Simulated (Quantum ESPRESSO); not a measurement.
# Run report: MoS2, band-structure run

- system: MoS2 (3 atoms in the cell)
- method: Kohn-Sham DFT of a periodic cell, r2SCAN, SG15 PBE 1.2, no spin polarisation (Quantum ESPRESSO 7.5)

The structure derives from an entry of the Crystallography Open Database.

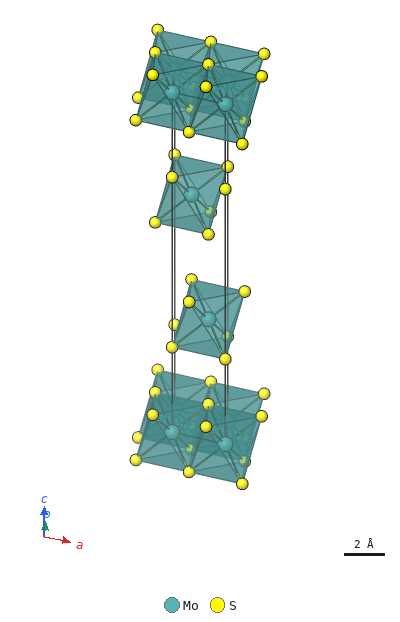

Fig. 1: The input geometry (polyhedral view of the cell 3 times as large as that of the calculation, set on its symmetry axes, seen at an oblique angle; polyhedra are completed across the faces of the cell). An atom can appear more than once, as a periodic image.

Summary

```tsv
quantity	value
outcome	converged
space group (tolerance 0.01 Å)	R-3m (166)
electrons treated	26
free energy	−2424.8310 eV
Fermi energy	11.227 eV
gap on the k-point mesh	none (metallic)
pressure	7.00 GPa
largest force (length of the vector)	0.787 eV/Å
hardware	2 threads of Arm Neoverse V2, 24 GiB of memory available, shared host
wall time	43 min (CPU time 86 min)
peak memory	0.6 GiB
```

Remarks

Further notes kept with the run: potentials made for another functional. Points of doubt noted for this run: potentials made for another functional. The cell is under a pressure of 7.0 GPa at this level, so it is not at its equilibrium volume.

Input file
```
&CONTROL
  calculation = 'scf'
  prefix = 'pwscf'
  outdir = './tmp'
  pseudo_dir = './pseudo'
  tprnfor = .true.
  tstress = .true.
  disk_io = 'low'
/
&SYSTEM
  ibrav = 0
  celldm(1) = 8
  nat = 3
  ntyp = 2
  ecutwfc = 70
  nbnd = 20
  input_dft = 'r2scan'
  occupations = 'smearing'
  smearing = 'fd'
  degauss = 0.00367493
  nosym = .true.
/
&ELECTRONS
  conv_thr = 1d-08
  electron_maxstep = 120
  mixing_beta = 0.5
/
ATOMIC_SPECIES
Mo    95.9500 Mo_ONCV_PBE-1.2.upf
S     32.0600 S_ONCV_PBE-1.2.upf
CELL_PARAMETERS alat
  0.3745200963243   0.2162292784297   1.4444586191328
 -0.3745200963243   0.2162292784297   1.4444586191328
  0.0000000000000  -0.4324585568594   1.4444586191328
ATOMIC_POSITIONS crystal
Mo     0.0000000000    0.0000000000    0.0000000000
S      0.2500000000    0.2500000000    0.2500000000
S      0.7500000000    0.7500000000    0.7500000000
K_POINTS automatic
8 8 8 0 0 0
```

File bands.in
```
&CONTROL
  calculation = 'bands'
  prefix = 'pwscf'
  outdir = './tmp'
  pseudo_dir = './pseudo'
  disk_io = 'low'
  verbosity = 'high'
/
&SYSTEM
  ibrav = 0
  celldm(1) = 8
  nat = 3
  ntyp = 2
  ecutwfc = 70
  nbnd = 20
  input_dft = 'r2scan'
  occupations = 'smearing'
  smearing = 'fd'
  degauss = 0.00367493
  nosym = .true.
/
&ELECTRONS
  conv_thr = 1d-08
  electron_maxstep = 120
  mixing_beta = 0.5
  diago_full_acc = .true.
  startingwfc = 'random'
/
ATOMIC_SPECIES
Mo    95.9500 Mo_ONCV_PBE-1.2.upf
S     32.0600 S_ONCV_PBE-1.2.upf
CELL_PARAMETERS alat
  0.3745200963243   0.2162292784297   1.4444586191328
 -0.3745200963243   0.2162292784297   1.4444586191328
  0.0000000000000  -0.4324585568594   1.4444586191328
ATOMIC_POSITIONS crystal
Mo     0.0000000000    0.0000000000    0.0000000000
S      0.2500000000    0.2500000000    0.2500000000
S      0.7500000000    0.7500000000    0.7500000000
K_POINTS crystal
60
 0.0000000000  0.0000000000  0.0000000000 1
 0.0555555556  0.0000000000  0.0000000000 1
 0.1111111111  0.0000000000  0.0000000000 1
 0.1666666667  0.0000000000  0.0000000000 1
 0.2222222222  0.0000000000  0.0000000000 1
 0.2777777778  0.0000000000  0.0000000000 1
 0.3333333333  0.0000000000  0.0000000000 1
 0.3888888889  0.0000000000  0.0000000000 1
 0.4444444444  0.0000000000  0.0000000000 1
 0.5000000000  0.0000000000  0.0000000000 1
 0.5000000000  0.0363211746 -0.0363211746 1
 0.5000000000  0.0726423493 -0.0726423493 1
 0.5000000000  0.1089635239 -0.1089635239 1
 0.5000000000  0.1452846985 -0.1452846985 1
 0.5000000000  0.1816058731 -0.1816058731 1
 0.8183941269  0.5000000000  0.1816058731 1
 0.7865547142  0.5000000000  0.2134452858 1
 0.7547153015  0.5000000000  0.2452846985 1
 0.7228758888  0.5000000000  0.2771241112 1
 0.6910364761  0.5000000000  0.3089635239 1
 0.6591970634  0.5000000000  0.3408029366 1
 0.6273576507  0.5000000000  0.3726423493 1
 0.5955182381  0.5000000000  0.4044817619 1
 0.5636788254  0.5000000000  0.4363211746 1
 0.5318394127  0.5000000000  0.4681605873 1
 0.5000000000  0.5000000000  0.5000000000 1
 0.3333333333  0.3333333333  0.3333333333 1
 0.1666666667  0.1666666667  0.1666666667 1
 0.0000000000  0.0000000000  0.0000000000 1
 0.0309820851  0.0000000000 -0.0309820851 1
 0.0619641703  0.0000000000 -0.0619641703 1
 0.0929462554  0.0000000000 -0.0929462554 1
 0.1239283406  0.0000000000 -0.1239283406 1
 0.1549104257  0.0000000000 -0.1549104257 1
 0.1858925109  0.0000000000 -0.1858925109 1
 0.2168745960  0.0000000000 -0.2168745960 1
 0.2478566811  0.0000000000 -0.2478566811 1
 0.2788387663  0.0000000000 -0.2788387663 1
 0.3098208514  0.0000000000 -0.3098208514 1
 0.3408029366  0.0000000000 -0.3408029366 1
 0.6591970634  0.3408029366  0.0000000000 1
 0.6273576507  0.3726423493  0.0000000000 1
 0.5955182381  0.4044817619  0.0000000000 1
 0.5636788254  0.4363211746  0.0000000000 1
 0.5318394127  0.4681605873  0.0000000000 1
 0.5000000000  0.5000000000  0.0000000000 1
 0.6591970634  0.6591970634  0.1816058731 1
 0.6432773571  0.6432773571  0.2134452858 1
 0.6273576507  0.6273576507  0.2452846985 1
 0.6114379444  0.6114379444  0.2771241112 1
 0.5955182381  0.5955182381  0.3089635239 1
 0.5795985317  0.5795985317  0.3408029366 1
 0.5636788254  0.5636788254  0.3726423493 1
 0.5477591190  0.5477591190  0.4044817619 1
 0.5318394127  0.5318394127  0.4363211746 1
 0.5159197063  0.5159197063  0.4681605873 1
 0.5000000000  0.5000000000  0.5000000000 1
 0.5000000000  0.0000000000  0.0000000000 1
 0.6591970634  0.1704014683  0.1704014683 1
 0.8183941269  0.3408029366  0.3408029366 1
```

Launch command:
```bash
OMP_NUM_THREADS=1 mpirun -n 2 pw.x -nk 2 -in pw.in > pw.out
OMP_NUM_THREADS=1 mpirun -n 2 pw.x -nk 2 -in bands.in > bands.out
```

The program's output
```
This program is part of the open-source Quantum ESPRESSO suite
     for quantum simulation of materials; please cite
         "P. Giannozzi et al., J. Phys.:Condens. Matter 21 395502 (2009);
         "P. Giannozzi et al., J. Phys.:Condens. Matter 29 465901 (2017);
         "P. Giannozzi et al., J. Chem. Phys. 152 154105 (2020);
          URL
     in publications or presentations arising from this work. More details at

     IMPORTANT: XC functional enforced from input :
     Exchange-correlation= R2SCAN
                           (   0   0   0   0   0 497 498)
     Any further DFT definition will be discarded
     Please, verify this is what you really want

     K-points division:     npool     =       2
     Subspace diagonalization in iterative solution of the eigenvalue problem:
     a serial algorithm will be used

     G-vector sticks info
     --------------------
     sticks:   dense  smooth     PW     G-vecs:    dense   smooth      PW
     Sum        1557    1557    491                28405    28405    5069

     Using Slab Decomposition

     bravais-lattice index     =            0
     lattice parameter (alat)  =       8.0000  a.u.
     unit-cell volume          =     359.3486 (a.u.)^3
     number of atoms/cell      =            3
     number of atomic types    =            2
     number of electrons       =        26.00
     number of Kohn-Sham states=           20
     kinetic-energy cutoff     =      70.0000  Ry
     charge density cutoff     =     280.0000  Ry
     scf convergence threshold =      1.0E-08
     mixing beta               =       0.5000
     number of iterations used =            8  plain     mixing
     Exchange-correlation= R2SCAN
                           (   0   0   0   0   0 497 498)

     celldm(1)=   8.000000  celldm(2)=   0.000000  celldm(3)=   0.000000
     celldm(4)=   0.000000  celldm(5)=   0.000000  celldm(6)=   0.000000

     crystal axes: (cart. coord. in units of alat)
               a(1) = (   0.374520   0.216229   1.444459 )
               a(2) = (  -0.374520   0.216229   1.444459 )
               a(3) = (   0.000000  -0.432459   1.444459 )

     reciprocal axes: (cart. coord. in units 2 pi/alat)
               b(1) = (  1.335042  0.770787  0.230767 )
               b(2) = ( -1.335042  0.770787  0.230767 )
               b(3) = (  0.000000 -1.541574  0.230767 )

     PseudoPot. # 1 for Mo read from file:
     Mo_ONCV_PBE-1.2.upf
     Pseudo is Norm-conserving, Zval = 14.0
     Generated using ONCVPSP code by D. R. Hamann
     Using radial grid of  602 points,  6 beta functions with:
                l(1) =   0
                l(2) =   0
                l(3) =   1
                l(4) =   1
                l(5) =   2
                l(6) =   2

     PseudoPot. # 2 for S  read from file:
     S_ONCV_PBE-1.2.upf
     Pseudo is Norm-conserving, Zval =  6.0
     Generated using ONCVPSP code by D. R. Hamann
     Using radial grid of  602 points,  4 beta functions with:
                l(1) =   0
                l(2) =   0
                l(3) =   1
                l(4) =   1

     atomic species   valence    mass     pseudopotential
     Mo               14.00    95.95000     Mo( 1.00)
     S                 6.00    32.06000     S ( 1.00)

     No symmetry found

   Cartesian axes

     site n.     atom                  positions (alat units)
         1        Mo     tau(   1) = (   0.0000000   0.0000000   0.0000000  )
         2        S      tau(   2) = (   0.0000000   0.0000000   1.0833440  )
         3        S      tau(   3) = (   0.0000000   0.0000000   3.2500319  )

     number of k points=   260  Fermi-Dirac smearing, width (Ry)=  0.0037

     Number of k-points >= 100: set verbosity='high' to print them.

     Dense  grid:    28405 G-vectors     FFT dimensions: (  72,  72,  72)

     WARNING: libxc functional with ID  497 depends
      on external parameters: check the user_guide of
      QE if you need to modify them or to check their
      default values.

     WARNING: libxc functional with ID  498 depends
      on external parameters: check the user_guide of
      QE if you need to modify them or to check their
      default values.

     Initial potential from superposition of free atoms

     starting charge      25.8886, renormalised to      26.0000
     Starting wfcs are random

     Self-consistent Calculation

     iteration #  1     ecut=    70.00 Ry     beta= 0.50
     Davidson diagonalization with overlap
     ethr =  1.00E-02,  avg # of iterations =  9.1

     total energy              =    -178.12895755 Ry
     estimated scf accuracy    <       6.24133306 Ry

     iteration #  2     ecut=    70.00 Ry     beta= 0.50
     Davidson diagonalization with overlap
     ethr =  1.00E-02,  avg # of iterations =  1.0

     total energy              =    -178.13147536 Ry
     estimated scf accuracy    <       1.42261105 Ry

     iteration #  3     ecut=    70.00 Ry     beta= 0.50
     Davidson diagonalization with overlap
     ethr =  5.47E-03,  avg # of iterations =  1.9

     total energy              =    -178.04047232 Ry
     estimated scf accuracy    <       1.88067967 Ry

     iteration #  4     ecut=    70.00 Ry     beta= 0.50
     Davidson diagonalization with overlap
     ethr =  5.47E-03,  avg # of iterations =  1.2

     total energy              =    -178.21728427 Ry
     estimated scf accuracy    <       0.01301566 Ry

     iteration #  5     ecut=    70.00 Ry     beta= 0.50
     Davidson diagonalization with overlap
     ethr =  5.01E-05,  avg # of iterations =  5.3

     total energy              =    -178.22171560 Ry
     estimated scf accuracy    <       0.00064442 Ry

     iteration #  6     ecut=    70.00 Ry     beta= 0.50
     Davidson diagonalization with overlap
     ethr =  2.48E-06,  avg # of iterations =  5.1

     total energy              =    -178.22177210 Ry
     estimated scf accuracy    <       0.00043800 Ry

     iteration #  7     ecut=    70.00 Ry     beta= 0.50
     Davidson diagonalization with overlap
     ethr =  1.68E-06,  avg # of iterations =  1.0

     total energy              =    -178.22179176 Ry
     estimated scf accuracy    <       0.00000829 Ry

     iteration #  8     ecut=    70.00 Ry     beta= 0.50
     Davidson diagonalization with overlap
     ethr =  3.19E-08,  avg # of iterations =  2.0

     total energy              =    -178.22179309 Ry
     estimated scf accuracy    <       0.00000164 Ry

     iteration #  9     ecut=    70.00 Ry     beta= 0.50
     Davidson diagonalization with overlap
     ethr =  6.29E-09,  avg # of iterations =  1.9

     total energy              =    -178.22179343 Ry
     estimated scf accuracy    <       0.00000044 Ry

     iteration # 10     ecut=    70.00 Ry     beta= 0.50
     Davidson diagonalization with overlap
     ethr =  1.71E-09,  avg # of iterations =  1.6

     total energy              =    -178.22179345 Ry
     estimated scf accuracy    <       0.00000004 Ry

     iteration # 11     ecut=    70.00 Ry     beta= 0.50
     Davidson diagonalization with overlap
     ethr =  1.48E-10,  avg # of iterations =  2.2

     End of self-consistent calculation

     Number of k-points >= 100: set verbosity='high' to print the bands.

     the Fermi energy is    11.2268 ev

!    total energy              =    -178.22179345 Ry
     estimated scf accuracy    <          2.2E-09 Ry
     smearing contrib. (-TS)   =      -0.00107329 Ry
     internal energy E=F+TS    =    -178.22072016 Ry

     The total energy is F=E-TS. E is the sum of the following terms:
     one-electron contribution =     -89.11175593 Ry
     hartree contribution      =      54.99701457 Ry
     xc contribution           =     -24.82205590 Ry
     ewald contribution        =    -119.28392290 Ry

     convergence has been achieved in  11 iterations

     Forces acting on atoms (cartesian axes, Ry/au):

     atom    1 type  1   force =    -0.00000018    0.00000001    0.00000342
     atom    2 type  2   force =     0.00000012    0.00000002   -0.03062280
     atom    3 type  2   force =     0.00000007   -0.00000002    0.03061938

     Total force =     0.043305     Total SCF correction =     0.000031

     Computing stress (Cartesian axis) and pressure

          total   stress  (Ry/bohr**3)                   (kbar)     P=       70.04
   0.00044153  -0.00000000  -0.00000000           64.95       -0.00       -0.00
  -0.00000000   0.00044153  -0.00000000           -0.00       64.95       -0.00
  -0.00000000  -0.00000000   0.00054532           -0.00       -0.00       80.22

=------------------------------------------------------------------------------=
   JOB DONE.
=------------------------------------------------------------------------------=
```

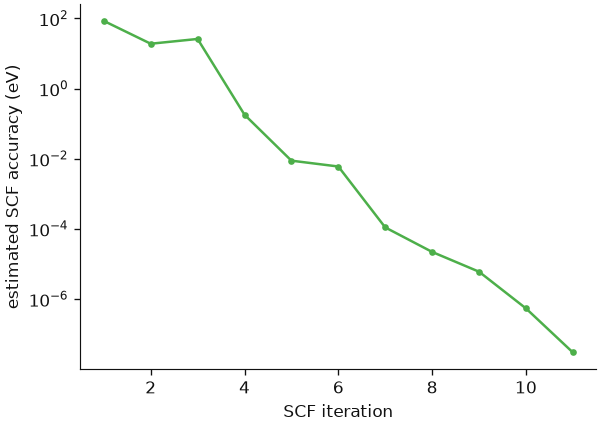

Fig. 2: Convergence of the self-consistent field: estimated SCF accuracy against the iteration. The field takes 11 iterations in all.

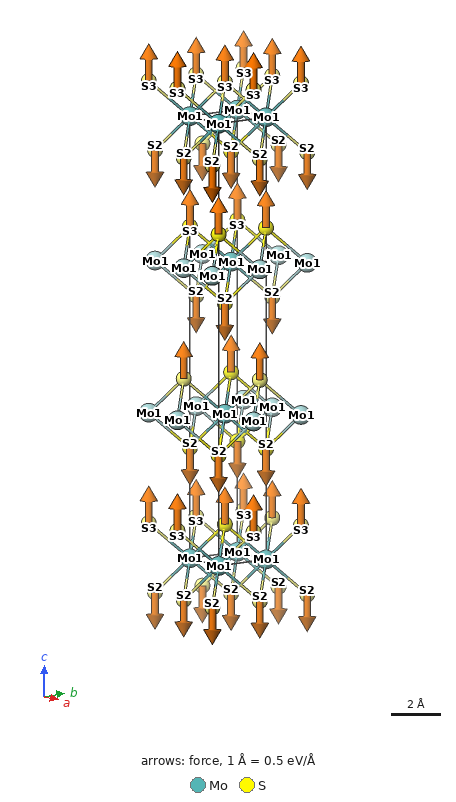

Fig. 3: Forces on the atoms as orange arrows (ball-and-stick view of the cell 3 times as large as that of the calculation, set on its symmetry axes, seen slightly off an axis; neighbours outside the cell are drawn fainter; atoms are numbered from 1 in the order of the input). The largest act on S2, S3 (0.79 eV/Å). The geometry is not a stationary point of this energy.
